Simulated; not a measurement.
## What a change does: geometry relaxation on AlAs

System: AlAs (2 atoms in the cell).
Method of run A: Kohn-Sham DFT of a periodic cell, BLYP, all-electron LAPW, scalar-relativistic, no spin polarisation.

The structure derives from an entry of the Crystallography Open Database. Text and figures count atoms from 1; the logs count them from 0 in places.

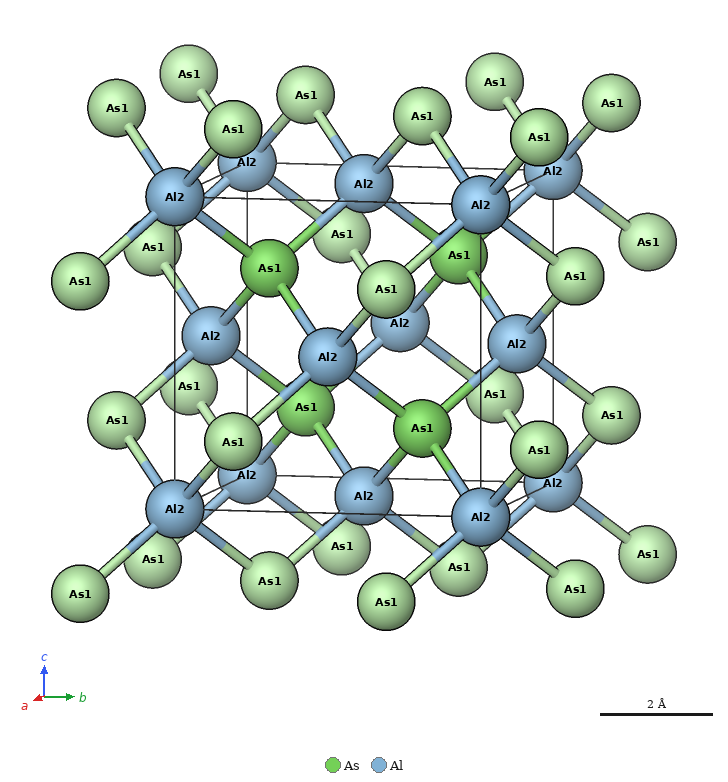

Fig. 1: The structure as given in the input (ball-and-stick view of the cell 4 times as large as that of the calculation, set on its symmetry axes, seen slightly off an axis; neighbours outside the cell are drawn fainter; atoms are numbered from 1 in the order of the input).

## The input, run A
```yaml
crystal:
  lattice:
    - [0.0, 2.8304, 2.8304]
    - [2.8304, 0.0, 2.8304]
    - [2.8304, 2.8304, 0.0]
  atoms:
    - { symbol: As, position: [0.75, 0.75, 0.75] }
    - { symbol: Al, position: [0.0, 0.0, 0.0] }
kpoints:
  mp_grid: { grid: [8, 8, 8] }
scf:
  occupations: { method: fermi_dirac, width: 0.05 }
hamiltonian:
  xc: blyp
  pseudopotentials: { kind: all_electron, lapw: { basis_error: 0.001 } }
output:
  forces: true
  stress: true
relax:
  f_tol: 0.02
  max_steps: 60
  cell: {}
```

Command:
```bash
dft run input.yaml --threads 1 --pin off --max-ram 3072MiB --backend cpu --events-out ev --progress --plain --runs-dir out
```

Hardware: 1 thread of Intel Xeon @ 2.50GHz (Skylake/Cascade Lake), 16 GiB of memory available, shared host.

## Output, shortened to warnings, some set-up lines, iterations and results (run A)
```
Basis set: ecut = 279.9723556074828 eV, 531 PW (Γ), exchange–correlation at level 2
Symmetry: 24 space group operations
k-points: 29 of 512 (time reversal used)
Initial density: superposition of atomic densities (chi_scale 0.1, normalization cell, long waves kept (reshape's long-wave potential 0.00 eV rms))
[...]
SCF iter   1: F=—  HF=-68146.722577 eV  |F-HF|=—  |Δ(HF+E_count)|=         —  Δρ=4.03e-2  dr2=1.18e0  ethr=3.47e-3  ⟨swp⟩=2.0  Hψ=3972  notcnv=0
SCF iter   2: F=—  HF=-68146.460452 eV  |F-HF|=—  |Δ(HF+E_count)|=   2.62e-1  Δρ=1.45e-2  dr2=9.13e-2  ethr=2.68e-4  ⟨swp⟩=2.0  Hψ=3064  notcnv=0
SCF iter   3: F=—  HF=-68146.457432 eV  |F-HF|=—  |Δ(HF+E_count)|=         —  Δρ=5.51e-3  dr2=1.47e-2  ethr=2.68e-4  ⟨swp⟩=2.0  Hψ=1772  notcnv=0
SCF iter   4: F=—  HF=-68146.457459 eV  |F-HF|=—  |Δ(HF+E_count)|=   2.74e-5  Δρ=1.06e-3  dr2=2.75e-4  ethr=4.34e-5  ⟨swp⟩=2.0  Hψ=1754  notcnv=0
SCF iter   5: F=—  HF=-68146.457400 eV  |F-HF|=—  |Δ(HF+E_count)|=   5.97e-5  Δρ=2.74e-4  dr2=2.42e-5  ethr=8.08e-7  ⟨swp⟩=3.0  Hψ=1720  notcnv=0
[... 21 lines ...]
relax step   4: F+E_penalty+E_count = -68146.50576040 eV  Δ(F+E_penalty+E_count) = -1.920e-5 eV  max|allowed force component| = 1.879e-17 eV/Å  Δτ_max = 0.0000 Å  P = +0.002 …
SCF iter   1: F=—  HF=-68146.505760 eV  |F-HF|=—  |Δ(HF+E_count)|=         —  Δρ=2.27e-6  dr2=2.20e-9  ethr=6.45e-12  ⟨swp⟩=4.1  Hψ=2918  notcnv=0
SCF iter   2: F=-68146.505760 eV  HF=-68146.505760 eV  |F-HF|=1.09e-9  |Δ(HF+E_count)|=   1.71e-8  Δρ=1.21e-6  dr2=5.54e-10  ethr=6.45e-12  ⟨swp⟩=2.7  Hψ=1715  notcnv=0
SCF 5 converged in 2 iterations: F = -68146.505760 eV  dr2 = 5.54e-10
relax step   5: F+E_penalty+E_count = -68146.50576011 eV  Δ(F+E_penalty+E_count) = +2.934e-7 eV  max|allowed force component| = 1.417e-17 eV/Å  Δτ_max = 0.0000 Å  P = +0.002 …
basis re-selected at this cell: Δ(F+E_penalty+E_count) = +2.934e-7 eV, ΔP = -0.000 GPa vs the last step (what re-selecting the basis moved, after the strain that the cell walked since its last selection, with what the two solves' SCF thresholds leave and, on support functions, any second-order …
SCF converged after 2 iterations
Free energy (F): -68146.505760 eV
Harris-Foulkes:  -68146.505760 eV  (|F-HF|=1.09e-9)
Internal energy: -68146.505760 eV  (E = F + TS)
E sigma→0 (E₀):  -68146.505760 eV
Fermi energy:    7.718261 eV
--- Per-component energies (eV) ---
  E_band       = -1868.130693
  E_kinetic    = 69538.324612
  E_xc         = -2803.351610
  E_electrostatic = -134881.478763  (all electrons and nuclei)
  E_smearing   = -0.000000  (= −TS)
  E_closure    = 0.000000  (closes the sum)
  E_atoms      = -68138.424249  (free atoms, spherical and without spin; not in F)
  Σ components = -68146.505760   (vs F -68146.505760, Δ=0.00e0)
  Basis errors (estimates in eV, not in F): energy 4.2e-4 per atom: plane waves 3.8e-4 (2.3e-4 summed), levels above the bands 3.9e-33, relativity 1.4e-7, radial functions 3.7e-5, core shells 4.1e-11; eigenvalues (radial functions only) 4.1e-7; not estimated: angular momenta, meshes, grids; target …
--- Forces (eV/Å), atoms counted from 1 ---
  atom   1  As    -0.00000000    -0.00000000    -0.00000000
  atom   2  Al     0.00000000     0.00000000     0.00000000
  max |Σ_I F_I| component: 1.10e-17 eV/Å
--- Stress (GPa, compression-positive) ---
        0.001736       0.000000       0.000000
        0.000000       0.001736       0.000000
        0.000000       0.000000       0.001736
  P = ⅓ Tr σ = 0.0017 GPa (0.017 kbar)
--- Relaxed structure (4 steps of the walk, 4 accepted, 1 SCFs on fresh bases) ---
  F+E_penalty+E_count = -68146.50576011 eV   max|allowed force component| = 1.417e-17 eV/Å   (the final SCF, on the basis selected at the relaxed cell)
  cell:  # Å, volume = 48.6857 Å³
    - [1.834333931842413e-33, 2.8981705423062594, 2.8981705423062594]
    - [2.8981705423062594, 7.33733572736965e-33, 2.8981705423062594]
    - [2.8981705423062594, 2.8981705423062594, 1.4267041692107646e-33]
  atoms:
    - { symbol: As, position: [0.7499999999999999, 0.7499999999999999, 0.7499999999999999] }
    - { symbol: Al, position: [4.224425901428805e-34, -5.415203672301353e-34, -4.7914629351776376e-34] }
```

Run B used a changed input.

## The two runs side by side

| quantity | run A | run B |
| --- | --- | --- |
| outcome | converged | converged |
| free energy per atom (eV) | −34073.2529 | −34073.9501 |
| pressure (GPa) | 0.00 | 0.00 |
| volume per atom (Å³) | 24.34 | 22.42 |
| largest force (eV/Å) | 0.000 | 0.000 |
| SCF iterations | 21 | 16 |
| irreducible k-points | 29 | 29 |
| wall time (shared host) | 35 s | 26 s |

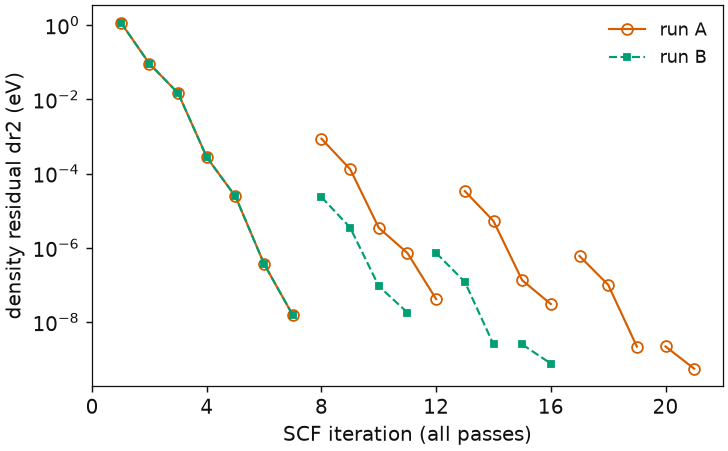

Fig. 2: Convergence of the two runs: density residual dr2 against the SCF iteration. A break in a curve parts two SCF passes. Run A takes 21 iterations in all, and run B takes 16.

What was changed in the input?

The change (lines with − go, lines with + come):
```diff
+  dispersion: d3bj
```

The total energies belong to different models, so their difference says nothing on which is more stable or more accurate. The volume per atom goes from 24.34 to 22.42 Å³. The SCF takes 16 iterations over all geometry steps against 21.

## Output, shortened to warnings, some set-up lines, iterations and results (run B)
```
Basis set: ecut = 279.9723556074828 eV, 531 PW (Γ), exchange–correlation at level 2
Symmetry: 24 space group operations
k-points: 29 of 512 (time reversal used)
Initial density: superposition of atomic densities (chi_scale 0.1, normalization cell, long waves kept (reshape's long-wave potential 0.00 eV rms))
[...]
SCF iter   1: F=—  HF=-68148.164157 eV  |F-HF|=—  |Δ(HF+E_count)|=         —  Δρ=4.03e-2  dr2=1.18e0  ethr=3.47e-3  ⟨swp⟩=2.0  Hψ=3972  notcnv=0
SCF iter   2: F=—  HF=-68147.902033 eV  |F-HF|=—  |Δ(HF+E_count)|=   2.62e-1  Δρ=1.45e-2  dr2=9.13e-2  ethr=2.68e-4  ⟨swp⟩=2.0  Hψ=3064  notcnv=0
SCF iter   3: F=—  HF=-68147.899012 eV  |F-HF|=—  |Δ(HF+E_count)|=         —  Δρ=5.51e-3  dr2=1.47e-2  ethr=2.68e-4  ⟨swp⟩=2.0  Hψ=1772  notcnv=0
SCF iter   4: F=—  HF=-68147.899040 eV  |F-HF|=—  |Δ(HF+E_count)|=   2.74e-5  Δρ=1.06e-3  dr2=2.75e-4  ethr=4.34e-5  ⟨swp⟩=2.0  Hψ=1754  notcnv=0
SCF iter   5: F=—  HF=-68147.898980 eV  |F-HF|=—  |Δ(HF+E_count)|=   5.97e-5  Δρ=2.74e-4  dr2=2.42e-5  ethr=8.08e-7  ⟨swp⟩=3.0  Hψ=1720  notcnv=0
[... 14 lines ...]
relax step   3: F+E_penalty+E_count = -68147.90026870 eV  Δ(F+E_penalty+E_count) = -2.578e-5 eV  max|allowed force component| = 3.325e-17 eV/Å  Δτ_max = 0.0000 Å  P = +0.002 …
SCF iter   1: F=—  HF=-68147.900269 eV  |F-HF|=—  |Δ(HF+E_count)|=         —  Δρ=2.75e-6  dr2=2.50e-9  ethr=7.36e-12  ⟨swp⟩=4.2  Hψ=2882  notcnv=0
SCF iter   2: F=-68147.900269 eV  HF=-68147.900269 eV  |F-HF|=9.02e-10  |Δ(HF+E_count)|=   1.89e-8  Δρ=1.48e-6  dr2=7.60e-10  ethr=7.36e-12  ⟨swp⟩=2.9  Hψ=1692  notcnv=0
SCF 4 converged in 2 iterations: F = -68147.900269 eV  dr2 = 7.60e-10
relax step   4: F+E_penalty+E_count = -68147.90026871 eV  Δ(F+E_penalty+E_count) = -1.585e-8 eV  max|allowed force component| = 3.469e-17 eV/Å  Δτ_max = 0.0000 Å  P = +0.002 …
basis re-selected at this cell: Δ(F+E_penalty+E_count) = -1.585e-8 eV, ΔP = -0.000 GPa vs the last step (what re-selecting the basis moved, after the strain that the cell walked since its last selection, with what the two solves' SCF thresholds leave and, on support functions, any second-order …
SCF converged after 2 iterations
Free energy (F): -68147.900269 eV
Harris-Foulkes:  -68147.900269 eV  (|F-HF|=9.02e-10)
Internal energy: -68147.900269 eV  (E = F + TS)
E sigma→0 (E₀):  -68147.900269 eV
Fermi energy:    8.738140 eV
--- Per-component energies (eV) ---
  E_band       = -1835.843875
  E_kinetic    = 69543.128390
  E_xc         = -2804.520749
  E_electrostatic = -134885.048165  (all electrons and nuclei)
  E_disp       = -1.459745  (pairwise vdW)
  E_smearing   = -0.000000  (= −TS)
  E_closure    = 0.000000  (closes the sum)
  E_atoms      = -68138.424249  (free atoms, spherical and without spin; not in F)
  Σ components = -68147.900269   (vs F -68147.900269, Δ=0.00e0)
  Basis errors (estimates in eV, not in F): energy 4.7e-4 per atom: plane waves 4.3e-4 (2.6e-4 summed), levels above the bands 7.3e-34, relativity 1.3e-7, radial functions 3.6e-5, core shells 4.1e-11; eigenvalues (radial functions only) 4.5e-7; not estimated: angular momenta, meshes, grids; target …
--- Forces (eV/Å), atoms counted from 1 ---
  atom   1  As     0.00000000    -0.00000000    -0.00000000
  atom   2  Al    -0.00000000     0.00000000     0.00000000
  max |Σ_I F_I| component: 3.24e-17 eV/Å
--- Stress (GPa, compression-positive) ---
        0.002363      -0.000000      -0.000000
       -0.000000       0.002363       0.000000
       -0.000000       0.000000       0.002363
  P = ⅓ Tr σ = 0.0024 GPa (0.024 kbar)
--- Relaxed structure (3 steps of the walk, 3 accepted, 1 SCFs on fresh bases) ---
  F+E_penalty+E_count = -68147.90026871 eV   max|allowed force component| = 3.469e-17 eV/Å   (the final SCF, on the basis selected at the relaxed cell)
  cell:  # Å, volume = 44.8481 Å³
    - [5.095372032895593e-35, 2.819928564268491, 2.819928564268491]
    - [2.819928564268491, -1.5986729753209913e-33, 2.819928564268491]
    - [2.819928564268491, 2.819928564268491, -7.324597297287412e-34]
  atoms:
    - { symbol: As, position: [0.7499999999999999, 0.7499999999999999, 0.7499999999999999] }
[...]
```
